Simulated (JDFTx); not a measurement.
# Band-structure run, with input and output: HfS2

HfS2 (3 atoms in the cell), computed with Kohn-Sham DFT of a periodic cell, PBEsol, PseudoDojo-SR-PBEsol-0.4.1-standard, no spin polarisation (JDFTx 1.7.0 (patched build)).

The structure derives from a Materials Project entry.

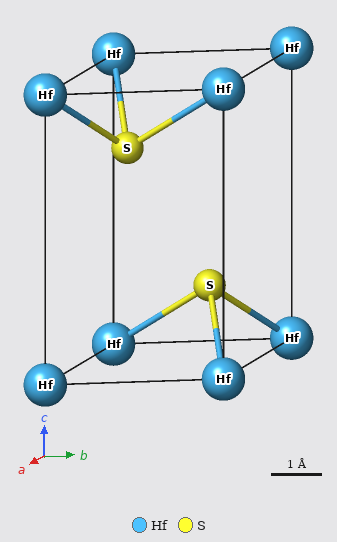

*The structure (ball-and-stick view of the cell of the calculation, seen slightly off an axis).*

Near neighbours in the crystal (not all of them lie inside the picture): Hf has 6 S at 2.54 Å; S has 3 Hf at 2.54 Å.

## Input file
```
lattice \
    6.8779684858    -3.4389842429     0.0000000000 \
    0.0000000000     5.9564954351     0.0000000000 \
    0.0000000000     0.0000000000    11.4433545989
coords-type Cartesian
ion Hf     0.0000000000     0.0000000000     0.0000000000 1
ion S     -0.0000000003     3.9709969569     2.7011803942 1
ion S      3.4389842432     1.9854984782     8.7421742047 1

ion-species pseudo/Hf.upf
ion-species pseudo/S.upf
elec-cutoff 29 232
elec-ex-corr gga-PBEsol
elec-smearing Fermi 0.0018374661
elec-n-bands 18
electronic-minimize nIterations 30 energyDiffThreshold 1e-06
davidson-band-ratio 1.3
forces-output-coords Cartesian
include path.kpoints
symmetries none
fix-electron-density run.$VAR

dump-name bands.$VAR
dump End Ecomponents EigStats BandEigs Kpoints Forces
```

## File path.kpoints
```
kpoint +0.0000000000 +0.0000000000 +0.0000000000 0.020000000000
kpoint +0.0833333333 +0.0000000000 +0.0000000000 0.020000000000
kpoint +0.1666666667 +0.0000000000 +0.0000000000 0.020000000000
kpoint +0.2500000000 +0.0000000000 +0.0000000000 0.020000000000
kpoint +0.3333333333 +0.0000000000 +0.0000000000 0.020000000000
kpoint +0.4166666667 +0.0000000000 +0.0000000000 0.020000000000
kpoint +0.5000000000 +0.0000000000 +0.0000000000 0.020000000000
kpoint +0.4444444444 +0.1111111111 +0.0000000000 0.020000000000
kpoint +0.3888888889 +0.2222222222 +0.0000000000 0.020000000000
kpoint +0.3333333333 +0.3333333333 +0.0000000000 0.020000000000
kpoint +0.2916666667 +0.2916666667 +0.0000000000 0.020000000000
kpoint +0.2500000000 +0.2500000000 +0.0000000000 0.020000000000
kpoint +0.2083333333 +0.2083333333 +0.0000000000 0.020000000000
kpoint +0.1666666667 +0.1666666667 +0.0000000000 0.020000000000
kpoint +0.1250000000 +0.1250000000 +0.0000000000 0.020000000000
kpoint +0.0833333333 +0.0833333333 +0.0000000000 0.020000000000
kpoint +0.0416666667 +0.0416666667 +0.0000000000 0.020000000000
kpoint +0.0000000000 +0.0000000000 +0.0000000000 0.020000000000
kpoint +0.0000000000 +0.0000000000 +0.1666666667 0.020000000000
kpoint +0.0000000000 +0.0000000000 +0.3333333333 0.020000000000
kpoint +0.0000000000 +0.0000000000 +0.5000000000 0.020000000000
kpoint +0.0714285714 +0.0000000000 +0.5000000000 0.020000000000
kpoint +0.1428571429 +0.0000000000 +0.5000000000 0.020000000000
kpoint +0.2142857143 +0.0000000000 +0.5000000000 0.020000000000
kpoint +0.2857142857 +0.0000000000 +0.5000000000 0.020000000000
kpoint +0.3571428571 +0.0000000000 +0.5000000000 0.020000000000
kpoint +0.4285714286 +0.0000000000 +0.5000000000 0.020000000000
kpoint +0.5000000000 +0.0000000000 +0.5000000000 0.020000000000
kpoint +0.4583333333 +0.0833333333 +0.5000000000 0.020000000000
kpoint +0.4166666667 +0.1666666667 +0.5000000000 0.020000000000
kpoint +0.3750000000 +0.2500000000 +0.5000000000 0.020000000000
kpoint +0.3333333333 +0.3333333333 +0.5000000000 0.020000000000
kpoint +0.2962962963 +0.2962962963 +0.5000000000 0.020000000000
kpoint +0.2592592593 +0.2592592593 +0.5000000000 0.020000000000
kpoint +0.2222222222 +0.2222222222 +0.5000000000 0.020000000000
kpoint +0.1851851852 +0.1851851852 +0.5000000000 0.020000000000
kpoint +0.1481481481 +0.1481481481 +0.5000000000 0.020000000000
kpoint +0.1111111111 +0.1111111111 +0.5000000000 0.020000000000
kpoint +0.0740740741 +0.0740740741 +0.5000000000 0.020000000000
kpoint +0.0370370370 +0.0370370370 +0.5000000000 0.020000000000
kpoint +0.0000000000 +0.0000000000 +0.5000000000 0.020000000000
kpoint +0.5000000000 +0.0000000000 +0.5000000000 0.020000000000
kpoint +0.5000000000 +0.0000000000 +0.3333333333 0.020000000000
kpoint +0.5000000000 +0.0000000000 +0.1666666667 0.020000000000
kpoint +0.5000000000 +0.0000000000 +0.0000000000 0.020000000000
kpoint +0.3333333333 +0.3333333333 +0.0000000000 0.020000000000
kpoint +0.3333333333 +0.3333333333 +0.1250000000 0.020000000000
kpoint +0.3333333333 +0.3333333333 +0.2500000000 0.020000000000
kpoint +0.3333333333 +0.3333333333 +0.3750000000 0.020000000000
kpoint +0.3333333333 +0.3333333333 +0.5000000000 0.020000000000
```

Run as:
```bash
jdftx -c 1 -i bands.in -o bands.out
```

## What the program printed
```
*************** JDFTx 1.7.0 (patched build) ***************

Input parsed successfully to the following command list (including defaults):
[... the input with its defaults ...]

---------- Initializing the Grid ----------
R =
[      6.87797     -3.43898            0  ]
[            0       5.9565            0  ]
[            0            0      11.4434  ]
unit cell volume = 468.818
G =
[   0.913523   0.527423         -0  ]
[          0    1.05485          0  ]
[          0         -0   0.549068  ]
Minimum fftbox size, Smin = [  48  48  80  ]
Chosen fftbox size, S = [  48  48  80  ]

---------- Initializing tighter grid for wavefunction operations ----------
R =
[      6.87797     -3.43898            0  ]
[            0       5.9565            0  ]
[            0            0      11.4434  ]
unit cell volume = 468.818
G =
[   0.913523   0.527423         -0  ]
[          0    1.05485          0  ]
[          0         -0   0.549068  ]
Minimum fftbox size, Smin = [  36  36  56  ]
Chosen fftbox size, S = [  36  36  56  ]

---------- Exchange Correlation functional ----------
Initalized PBEsol GGA exchange.
Initalized PBEsol GGA correlation.

---------- Setting up pseudopotentials ----------
Width of ionic core gaussian charges (only for fluid interactions / plotting) set to 0

Reading pseudopotential file 'pseudo/Hf.upf':
  'Hf' pseudopotential, 'PBESOL' functional
  Generated using ONCVPSP code by D. R. Hamann
  12 valence electrons, 4 orbitals, 8 projectors, 1001 radial grid points, with lMax = 3
    5S    l: 0   occupation:  2.0   eigenvalue: -2.463722
    5P    l: 1   occupation:  6.0   eigenvalue: -1.307898
    5D    l: 2   occupation:  2.0   eigenvalue: -0.099752
    6S    l: 0   occupation:  2.0   eigenvalue: -0.188562
  Core radius for overlap checks: 2.38 bohrs.

Reading pseudopotential file 'pseudo/S.upf':
  'S' pseudopotential, 'PBESOL' functional
  Generated using ONCVPSP code by D. R. Hamann
  6 valence electrons, 2 orbitals, 6 projectors, 1001 radial grid points, with lMax = 2
    3S    l: 0   occupation:  2.0   eigenvalue: -0.631879
    3P    l: 1   occupation:  4.0   eigenvalue: -0.256451
  Core radius for overlap checks: 1.58 bohrs.

Initialized 2 species with 3 total atoms.

Folded 50 k-points by 1x1x1 to 50 k-points.

---------- Setting up k-points, bands, fillings ----------
No reducable k-points.
Computing the number of bands and number of electrons
Calculating initial fillings.
nElectrons:  24.000000   nBands: 18   nStates: 50

----- Setting up reduced wavefunction bases (one per k-point) -----
average nbasis = 3500.200 , ideal nbasis = 3496.998

---------- Setting up ewald sum ----------
Optimum gaussian width for ewald sums = 2.580623 bohr.
Real space sum over 1521 unit cells with max indices [  6  6  4  ]
Reciprocal space sum over 2873 terms with max indices [  6  6  8  ]

---------- Allocating electronic variables ----------
Reading n from file 'run.n' ... done
Initializing wave functions:  linear combination of atomic orbitals

----------- Band structure minimization -------------
Minimization will be done independently for each quantum number.

---- Minimization of quantum number:     0  [ +0.0000000 +0.0000000 +0.0000000 ]  0.040000000 ----
BandDavidson: Iter:   0  Eband: -0.058525460150456
BandDavidson: Iter:   1  Eband: -0.065624096870170  dEband: -7.098637e-03
BandDavidson: Iter:   2  Eband: -0.066666524326339  dEband: -1.042427e-03
BandDavidson: Iter:   3  Eband: -0.066896481192555  dEband: -2.299569e-04
[... 863 lines of inner loops ...]
BandDavidson: Iter:  17  Eband: -0.064142187258837  dEband: -1.133556e-06
BandDavidson: Iter:  18  Eband: -0.064142942814585  dEband: -7.555557e-07
BandDavidson: Converged (dEband<1.000000e-06)
	FillingsUpdate:  mu: +0.265234354  nElectrons: 24.000000

Dumping 'bands.eigStats' ...
	eMin: -2.032835 at state 19 ( [ +0.000000 +0.000000 +0.333333 ] spin 0 )
	HOMO: +0.243707 at state 15 ( [ +0.083333 +0.083333 +0.000000 ] spin 0 )
	mu  : +0.265234
	LUMO: +0.285072 at state 41 ( [ +0.500000 +0.000000 +0.500000 ] spin 0 )
	eMax: +0.544968 at state 31 ( [ +0.333333 +0.333333 +0.500000 ] spin 0 )
	HOMO-LUMO gap: +0.041365
	Optical gap  : +0.070667 at state 2 ( [ +0.166667 +0.000000 +0.000000 ] spin 0 )
Done!
```

## Summary

```json
{"quantity": "outcome", "value": "converged"}
{"quantity": "space group (tolerance 0.01 Å)", "value": "P-3m1 (164)"}
{"quantity": "electrons treated", "value": "24"}
{"quantity": "gap on the band path", "value": "1.13 eV"}
{"quantity": "hardware", "value": "1 thread of Arm Neoverse V1, 24 GiB of memory available, shared host"}
{"quantity": "wall time", "value": "51 s"}
{"quantity": "peak memory", "value": "0.11 GiB"}
```

## Remarks

Spin–orbit coupling is left out, which matters for Hf.
